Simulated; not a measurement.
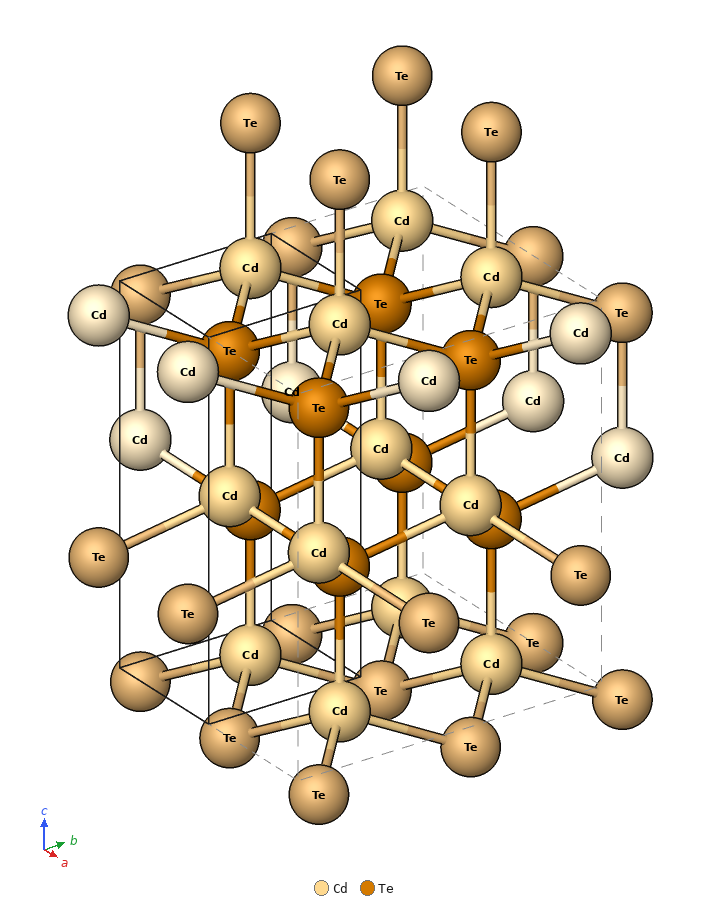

The figure gives a ball-and-stick picture of the atoms, viewed slightly off an axis. A 2×2×1 array of cells is drawn; the conventional unit cell has the solid edges. Every bond is drawn to its end, so some atoms lie outside the box, in fainter colours. Cell: a = 4.634 Å, b = 4.634 Å, c = 7.596 Å, α = 90.00°, β = 90.00°, γ = 120.00°.

The compound is CdTe. Its lattice is primitive hexagonal, its space group P6_3mc (No. 186). Type of structure: wurtzite. The cell comprises 2 formula units: 2 Cd, 2 Te. Each Cd has four Te in a tetrahedral arrangement at about 2.8 Å. Te bonds to four Cd in a tetrahedral arrangement at about 2.8 Å. The bonds build a three-dimensional framework.

It goes back to a structure listed in the Materials Project. Earlier steps of the study may have refined or changed the cell and positions. It was run through an electronic-structure code as a DFT input.

The r2SCAN single point behind this (4 atoms in its input) needed 8 s of wall time on 4 threads of Arm Neoverse V1, with a peak memory of 0.72 GiB. The host was shared, so the time is rough. The program was a development build.
